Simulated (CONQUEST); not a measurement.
**Energy of Au along an even scaling of the cell**

System: Au (Fm-3m, 2 atoms in the cell).
Method: Kohn-Sham DFT of a periodic cell, PBEsol, PseudoDojo NC PBEsol, no spin polarisation (CONQUEST 1.3).

The 7 runs differ only in the geometry, by an even scaling of the cell at fixed fractional positions. The structure derives from an entry of the Crystallography Open Database.

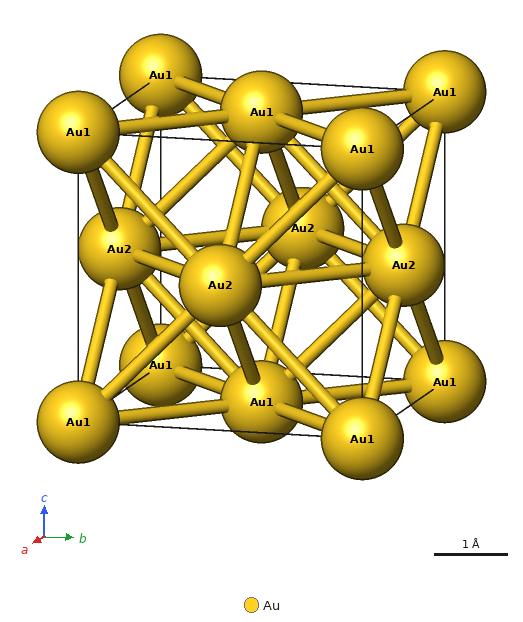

Figure 1. The structure of run 4 (ball-and-stick view of the cell 2 times as large as that of the calculation, set on its symmetry axes, seen slightly off an axis; atoms are numbered from 1 in the order of the input). An atom can appear more than once, as a periodic image.

**Input of run 4**
```
IO.Title Au
IO.Coordinates coords.dat
IO.FractionalAtomicCoords T
IO.Iprint 2
IO.Iprint_init 1
General.NumberOfSpecies 1
General.PseudopotentialType hamann
AtomMove.TypeOfRun static
AtomMove.FullStress T
Grid.PointsAlongX 32
Grid.PointsAlongY 32
Grid.PointsAlongZ 40
DM.SolutionMethod diagon
Diag.MPMesh T
Diag.GammaCentred T
Diag.MPMeshX 9
Diag.MPMeshY 9
Diag.MPMeshZ 7
Diag.kT 0.00183747
minE.SCTolerance 1e-6
SC.MaxIters 100
IO.AtomChargeOutput T
%block ChemicalSpeciesLabel
1 196.970 Au
%endblock
```

Command:
```bash
OMP_NUM_THREADS=1 Conquest
```

Lattice vectors (Å) and fractional positions of run 4:
```
   2.877925    0.000000    0.000000
   0.000000    2.877925    0.000000
   0.000000    0.000000    4.070000
Au  0.000000  0.000000  0.000000
Au  0.500000  0.500000  0.500000
```

Run 3 has the same physical settings and fractional positions; its lattice vectors (Å) are:
```
   2.858609    0.000000    0.000000
   0.000000    2.858609    0.000000
   0.000000    0.000000    4.042684
```

**Results, with one run withheld**

| run | volume per atom (Å³) | free energy per atom, from the lowest run given (meV) | pressure (GPa) |
| --- | --- | --- | --- |
| 1 | 15.843 | 57.15 | 16.37 |
| 2 | 16.181 | 27.94 | 11.24 |
| 3 | 16.518 | ? | ? |
| 4 | 16.855 | 1.86 | 2.57 |
| 5 | 17.192 | 0.00 | −0.93 |
| 6 | 17.529 | 5.51 | −4.19 |
| 7 | 17.866 | 17.35 | −6.76 |

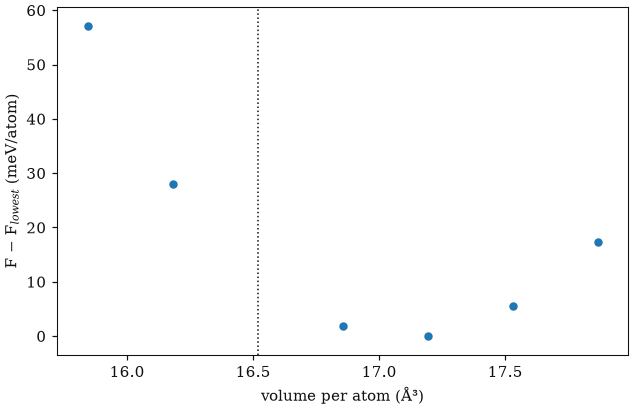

Figure 2. Free energy per atom of the runs given; the dotted line marks run 3.

What should run 3 give?

A cubic polynomial in V^(−2/3) (the Birch–Murnaghan form), fitted to the 6 runs given, misses them by at most 0.54 meV per atom. With x = V^(−2/3) − 0.15193 Å⁻², it reads F = 0.90097 + 2038.5 x + 9.2654e+05 x² + 7.9932e+06 x³ (meV per atom). At run 3 it gives 10.27 meV per atom, and the run itself gives 10.61. The slope of the fit gives a pressure −dF/dV of 6.31 GPa there, and the run prints 5.86 GPa. The two needn't agree exactly: the fit is approximate, and the printed stress carries an error of its own. The fit has its minimum at 17.074 Å³ per atom, where V d²F/dV² gives 171 GPa: the bulk modulus at this level, since symmetry fixes the shape and the positions.

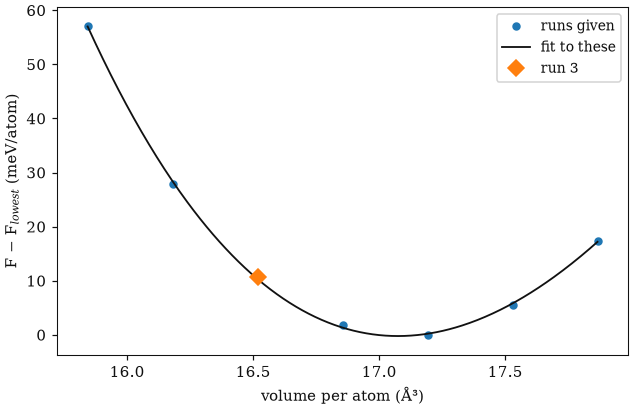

Figure 3. The fit and the withheld run.

**Some lines of the output (run 3)**
```
[...]
      Using Fermi-Dirac smearing
          Free Energy (E-TS)               :      -294.850443667690001 Ha
          DFT Total Energy                 :      -294.793729193478555 Ha
          Free Energy (E-TS)               :      -294.822755424367188 Ha
          DFT Total Energy                 :      -294.822176857298587 Ha
          Free Energy (E-TS)               :      -294.822503174119788 Ha
          DFT Total Energy                 :      -294.822213430968873 Ha
          Free Energy (E-TS)               :      -294.822443153714005 Ha
          DFT Total Energy                 :      -294.822219137646016 Ha
          Free Energy (E-TS)               :      -294.822443004427384 Ha
          DFT Total Energy                 :      -294.822218999466315 Ha
      | Free Energy as E-TS      =      -294.822443004427384 Ha
      |* DFT total energy        =      -294.822218999466315 Ha
    force: Average pressure:      5.85607068 GPa
```

Notes: Spin–orbit coupling is left out, which matters for Au. With a small basis of atomic orbitals these values can differ much from converged plane-wave results.

Run times: 7 timed runs behind this (PBEsol equation of state) took 40 to 63 s of wall time each (median 55 s), on one thread of Intel Xeon Platinum 8375C (Ice Lake). The hosts were shared with other jobs, which can slow a run.
